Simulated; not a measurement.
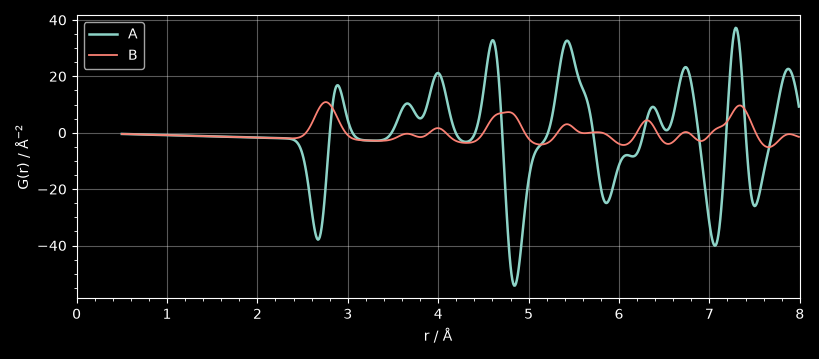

Two calculated pair distribution functions of the same structure of MnPt, one with X-ray weights (atomic numbers) and one with neutron weights (tabulated coherent scattering lengths, natural isotope mix where the element has one), both with peak width σ = 0.10 Å. Structure used: the input geometry of an electronic-structure calculation (not necessarily at equilibrium).

```
Pt Mn
1.0
     2.83000    0.00000    0.00000
     0.00000    2.83000    0.00000
     0.00000    0.00000    3.66000
Pt Mn
1 1
Cartesian
  1.4150 1.4150 1.8300
  0.0000 0.0000 0.0000
```

> Which curve is the neutron PDF?

Curve A is the neutron PDF and B the X-ray PDF. The weight that changes most is that of Pt–Mn (first at 2.71 Å): 0.37 for X-rays, -2.08 for neutrons. The scattering length of Mn is negative, so pairs with the other elements point downwards in the neutron curve.

> Give the weight with which each partial g(r) enters the total (Faber–Ziman weights, summing to 1).

| pair | X-ray | neutron |
| --- | --- | --- |
| Pt–Pt | 0.57 | 2.67 |
| Pt–Mn | 0.37 | -2.08 |
| Mn–Mn | 0.06 | 0.40 |

Scattering lengths used: Pt 9.60 fm, Mn -3.73 fm.

Time and hardware: the run behind this (4 atoms in its input) took 14 s of wall time on 2 threads (processor not recorded). The program was a development build.
